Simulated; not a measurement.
# Single-point calculation of Ni (part 2 of 2)

The same run, continued: Ni (1 atom in the cell); DFT, LDA, PAW with the program's default frozen-core files, scalar-relativistic, spin-polarised; cutoff 420 eV, 17×17×17 k-mesh, Fermi–Dirac smearing of 0.05 eV, collinear spins. The structure derives from a Materials Project entry. Its volume is 0.94 times that of the source entry. It belongs to a series of runs on one base structure; here: volume scaled by 0.94, PAW files.

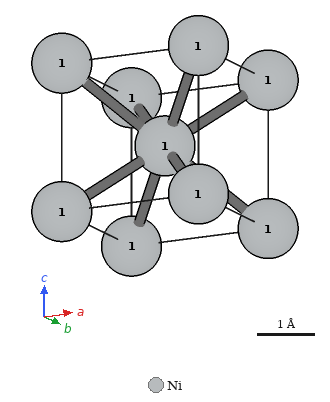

*The structure (ball-and-stick view of the cell 2 times as large as that of the calculation, set on its symmetry axes, seen at an oblique angle; atoms are numbered from 1 in the order of the input).*

### What the program printed, continued
```
SCF iter  41: F=—  HF=-5773.278141 eV  |F-HF|=—  |Δ(HF+E_count)|=   3.38e-4  Δρ=5.13e-4 (↑5.13e-4 ↓3.76e-4)  dr2=1.02e-6  dr2_m=1.80e-5  M=0.026 μB ∫|m|=0.029 μB  ethr=4.16e-10  ⟨swp⟩=4.2  Hψ=46254  notcnv=0
SCF iter  42: F=—  HF=-5773.278164 eV  |F-HF|=—  |Δ(HF+E_count)|=   2.29e-5  Δρ=1.80e-5 (↑1.46e-5 ↓1.80e-5)  dr2=1.42e-8  dr2_m=1.96e-8  M=0.000 μB ∫|m|=0.000 μB  ethr=4.16e-10  ⟨swp⟩=7.4  Hψ=33632  notcnv=0
SCF iter  43: F=-5773.278164 eV  HF=-5773.278164 eV  |F-HF|=9.09e-13  |Δ(HF+E_count)|=   3.42e-8  Δρ=6.99e-8 (↑6.99e-8 ↓6.51e-8)  dr2=4.48e-13  dr2_m=1.81e-13  M=0.000 μB ∫|m|=0.000 μB  ethr=7.88e-11  ⟨swp⟩=4.7  Hψ=20690  notcnv=0
SCF iter  44: F=-5773.278164 eV  HF=-5773.278164 eV  |F-HF|=9.09e-13  |Δ(HF+E_count)|=    0.00e0  Δρ=6.99e-8 (↑6.99e-8 ↓6.51e-8)  dr2=4.48e-13  dr2_m=1.81e-13  M=0.000 μB ∫|m|=0.000 μB  ethr=1.00e-12  ⟨swp⟩=4.0  Hψ=21221  notcnv=0
WARN: the starting moments were not kept: the SCF closed with an absolute magnetisation of 5.3e-7 μB, where they sum to 1.5 μB in size (1 site). That is at most 0.1 of that sum. Measured as dr2_m measures the in/out step, that magnetisation stands 7.4e-13 eV from none, at or under the dr2_threshold of 1.0e-7 eV: it is no larger than a step whose dr2_m would equal this threshold. The system may hold no moment; this SCF shows only that its start led to no more than that. To try another start: raise the starting moments (crystal.atoms[].spin, magnetization.per_species, magnetization.initial_magnetization, or on a non-collinear deck that types none of these the spinor_matrix: blocks that start its atoms; where the total moment is fixed, keep their sum and leave initial_magnetization as it is; typed ones take the place of any that the run laid by itself, positive ones on a crystal's lanthanoids without a Hubbard term where scf.initial_density.shell_occupations: [] is typed) or, if the notice of its spin-set hold's release reads "site moments contracting" or "site moments show no strong build", lengthen the hold (scf.mixing.spin_hold: { on: { confirm: 4 } }). Each may lead to a state that holds a moment. A second SCF, from the converged charge density, with the starting moments and any scf.initial_density.shell_occupations laid on it anew, would have followed, and was not run: the deck does not ask for one (magnetization.retry_lost_moments is false, the default). To let it run, set magnetization.retry_lost_moments: true and run the deck again, where that key's refused combinations let it; where memory then withholds it, that run's warning says so.
SCF 1 converged in 44 iterations: F = -5773.278164 eV  dr2 = 4.48e-13
  greatest PAW one-centre occupation: 1.001 electrons in one spin orbital (limit 2), on the Ni atom at site 0 (counted from 0), in its partial waves of l = 1
```

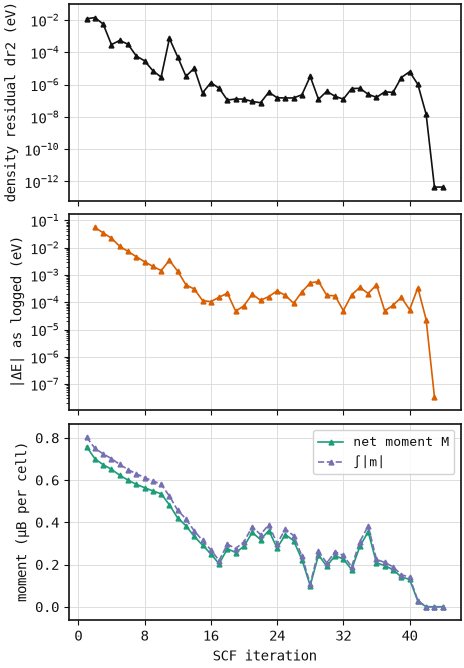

*Convergence of the self-consistent field: density residual dr2, size of the energy change and magnetic moment against the SCF iteration.*

The residual falls unevenly and jumps up by a factor of two or more 10 times on the way down. The net moment goes from 0.8 to 0.0 μB per cell, and ∫|m| falls to zero.

```
SCF converged after 44 iterations
Stability not told: the lowest value that the SCF's own minimisation read on its close, 7.9e-2 (residual 4.1e-7), is positive but too near zero to vouch for directions that it does not look along: no lower mode is shown, and none is ruled out
Magnetization: 0.0000 μB (9.0000 up, 9.0000 down)
Absolute magnetization: 0.0000 μB (∫|ρ↑−ρ↓|, with the PAW one-centre terms)
Spin contamination: 0.0000 ħ² per cell (⟨S²⟩ above its minimum at these occupations)
Per-site moments (μB) at R_I (Å): [(4.642245042712259e-7, 0.9684428441763804)]
Free energy (F): -5773.278164 eV
Harris-Foulkes:  -5773.278164 eV  (|F-HF|=9.09e-13)
Internal energy: -5773.263703 eV  (E = F + TS)
E sigma→0 (E₀):  -5773.270933 eV
Entropy (-TS):   -0.014461 eV (-14.461 meV/atom)
Fermi energy:    19.602127 eV
--- Per-component energies (eV) ---
  E_band       = -253.046809
  E_kinetic    = 285.021290
  E_local      = -3293.983175  (includes V_loc(G=0)·N_el)
  E_nonlocal   = 638.627627
  E_hartree    = 1376.432766
  E_xc         = -85.447009
  E_vxc        = -110.629927  (∫ρ·V_xc dr)
  E_paw        = -1562.814387  (= ΣΔE_a)
  E_vpaw       = -524.948536  (= ΣTr[D̂ρ^β])
  E_aug_tail   = 0.000425  (compensation charges beyond the density's cutoff)
  E_ewald      = -3131.535361
  E_core_change = 0.434120  (= ΣΔE_core)
  E_smearing   = -0.014461  (= −TS)
  E_closure    = -0.000000  (closes the sum)
  Σ components = -5773.278164   (vs F -5773.278164, Δ=0.00e0)
--- Forces (eV/Å), atoms counted from 1 ---
  atom   1  Ni     0.00000000    -0.00000000     0.00000000
  max |Σ_I F_I| component: 2.58e-29 eV/Å
--- Stress (GPa, compression-positive) ---
        2.071130       0.000000       0.000000
        0.000000       2.071130       0.000000
        0.000000       0.000000       2.071130
  P = ⅓ Tr σ = 2.0711 GPa (20.711 kbar)
--- Band table (eV; the first three rows and the last of 330) ---
  k-point 0 ↑: bands = ["-82.6911", "-43.3318", "-43.3318", "-43.3318", "10.0910", "17.4343", "17.4343", "17.4343", "19.0054", "19.0054", "46.8496", "46.8496", "46.8496", "52.1720"]
  k-point 1 ↑: bands = ["-82.6891", "-43.3428", "-43.3356", "-43.3318", "10.2445", "17.3952", "17.4309", "17.5106", "18.9651", "19.0085", "45.7238", "46.6007", "46.6842", "51.3660"]
  k-point 2 ↑: bands = ["-82.6836", "-43.3743", "-43.3463", "-43.3317", "10.6968", "17.2840", "17.4105", "17.7330", "18.8693", "19.0187", "43.2100", "45.7202", "46.2913", "49.5653"]
  k-point 164 ↓: bands = ["-82.5915", "-43.5663", "-43.5646", "-43.5646", "15.1281", "15.1331", "19.7615", "19.7615", "19.8024", "29.3590", "30.0807", "30.0807", "36.3370", "36.7501"]
--- Löwdin populations: 1 site ---
  site symbol       q [e]    m [muB]
     0     Ni     17.7830     0.0000
  spilling = 0.012054 (of n_electrons = 18.000000)
```

### File rho_z.tsv
```
# z_ang	rho[e/angstrom^3]	rho_spin[e/angstrom^3]
# format = dft-planar-average/11
# lattice	-1.355468453	1.355468453	1.355468453
# lattice	1.355468453	-1.355468453	1.355468453
# lattice	1.355468453	1.355468453	-1.355468453
# sites	1
# site	28	0.000000000	0.000000000	0.000000000
0.000000	4.710394e0	1.248463e-7
0.146734	4.222310e0	1.042041e-7
0.293468	3.092275e0	5.853753e-8
0.440201	1.945911e0	1.528740e-8
0.586935	1.141532e0	-1.217292e-8
0.733669	6.883022e-1	-2.507885e-8
0.880403	4.649632e-1	-3.169637e-8
1.027136	3.712461e-1	-3.694972e-8
1.173870	3.476039e-1	-3.925692e-8
1.320604	3.712461e-1	-3.694972e-8
1.467338	4.649632e-1	-3.169637e-8
1.614071	6.883022e-1	-2.507885e-8
1.760805	1.141532e0	-1.217292e-8
1.907539	1.945911e0	1.528740e-8
2.054273	3.092275e0	5.853753e-8
2.201006	4.222310e0	1.042041e-7
```

### File v_z.tsv
```
# z_ang	v_es[eV]	v_tot_up[eV]	v_tot_dn[eV]
# format = dft-planar-average/11
# xc	lda
# density_cutoff_ev	1680
# datasets	Ni=:simpson_from_first_knot:soft:shift=-2658411
# lattice	-1.355468453	1.355468453	1.355468453
# lattice	1.355468453	-1.355468453	1.355468453
# lattice	1.355468453	1.355468453	-1.355468453
# sites	1
# site	28	0.000000000	0.000000000	0.000000000
0.000000	-1.713365e0	-1.678029e1	-1.678029e1
0.146734	-1.009661e0	-1.593779e1	-1.593780e1
0.293468	1.022598e0	-1.351669e1	-1.351669e1
0.440201	4.148879e0	-9.818754e0	-9.818755e0
0.586935	7.981456e0	-5.311567e0	-5.311567e0
0.733669	1.196347e1	-6.395005e-1	-6.395009e-1
0.880403	1.544056e1	3.440992e0	3.440992e0
1.027136	1.779034e1	6.204943e0	6.204942e0
1.173870	1.860864e1	7.171052e0	7.171052e0
1.320604	1.779034e1	6.204943e0	6.204942e0
1.467338	1.544056e1	3.440992e0	3.440992e0
1.614071	1.196347e1	-6.395005e-1	-6.395009e-1
1.760805	7.981456e0	-5.311567e0	-5.311567e0
1.907539	4.148879e0	-9.818754e0	-9.818755e0
2.054273	1.022598e0	-1.351669e1	-1.351669e1
2.201006	-1.009661e0	-1.593779e1	-1.593780e1
```

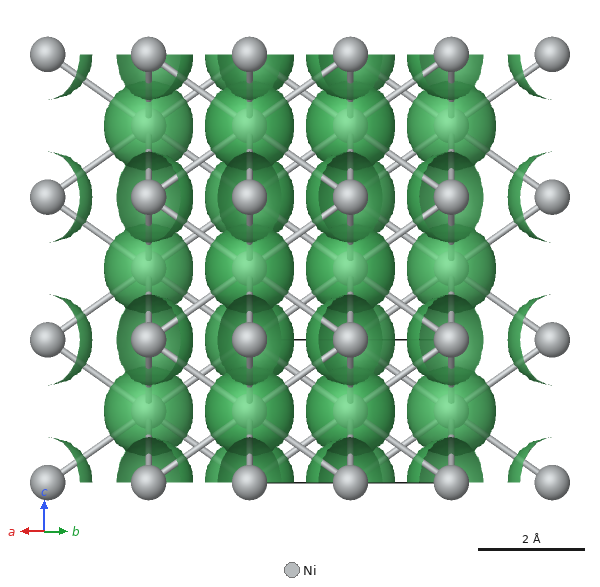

*Isosurface of the valence electron density at 0.8 e/Å³ (green), seen along [110]. Sticks mark near contacts. The outline is the cell set on symmetry axes.*

At this value the density breaks into separate islands; it holds about 85 % of the electrons treated as valence (semicore included). It is pinched off along the Ni–Ni (2.35 Å) contacts. On the grid the lowest density along these lines, outside the cores, is 0.4 e/Å³ (Ni–Ni, 2.35 Å). In a PAW calculation such maps are meaningful between the atoms, not at the nuclei.

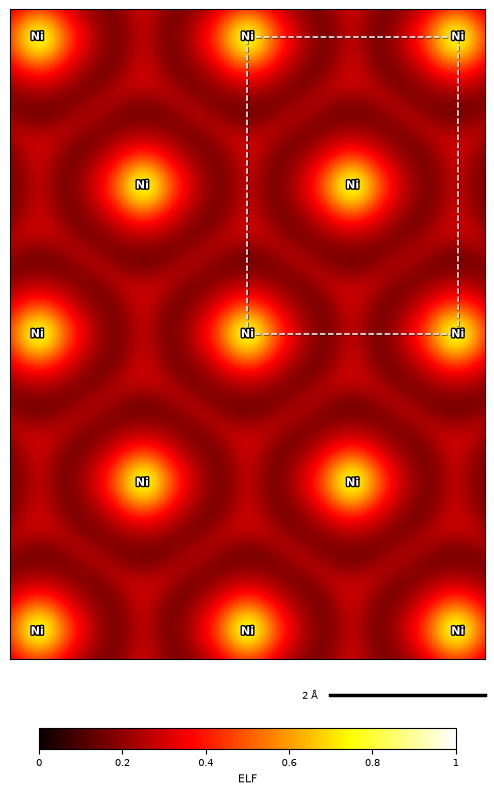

*Electron localisation function on the (11̄0) plane of the conventional cell.*

Atoms in the plane: Ni. Ni–Ni (2.35 Å): the ELF is about 0.25 at the midpoint (no localised pair between them). The strong features right at Ni lie inside the PAW spheres (semicore, d or f shells) and say nothing about bonding.

The run was set up as follows.

### Input file
```yaml
crystal:
  lattice:
    - [-1.3554684528, 1.3554684528, 1.3554684528]
    - [1.3554684528, -1.3554684528, 1.3554684528]
    - [1.3554684528, 1.3554684528, -1.3554684528]
  atoms:
    - { symbol: Ni, position: [0.0, 0.0, 0.0], spin: 1.5 }
magnetization:
  spin_polarized: true
kpoints:
  mp_grid: { grid: [17, 17, 17] }
scf:
  occupations: { method: fermi_dirac, width: 0.05 }
  lower_state_search: "off"
hamiltonian:
  xc: lda
  pseudopotentials: { kind: paw }
output:
  forces: true
  stress: true
  eigenvalues: true
  populations: true
  write_density: true
  write_potential: true
  elf: true
  volumetric_format: npy
```

Launch command:
```bash
dft run input.yaml --threads 1 --pin off --max-ram 3072MiB --backend cpu --events-out ev --progress --plain --runs-dir out
```

### Results in brief

| quantity | value |
| --- | --- |
| outcome | converged |
| space group (tolerance 0.01 Å) | Im-3m (229) |
| electrons treated | 18 |
| free energy | −5773.2782 eV |
| Fermi energy | 19.602 eV |
| net moment of the cell | 0.00 μB |
| integrated absolute moment | 0.00 μB |
| pressure | 2.07 GPa |
| largest force (length of the vector) | under 0.001 eV/Å |
| hardware | 1 thread of Arm Neoverse V2, 24 GiB of memory available, shared host |
| wall time | 24 s |
| peak memory | 0.39 GiB |

### Remarks

Warnings of the run: some starting moments were not kept.
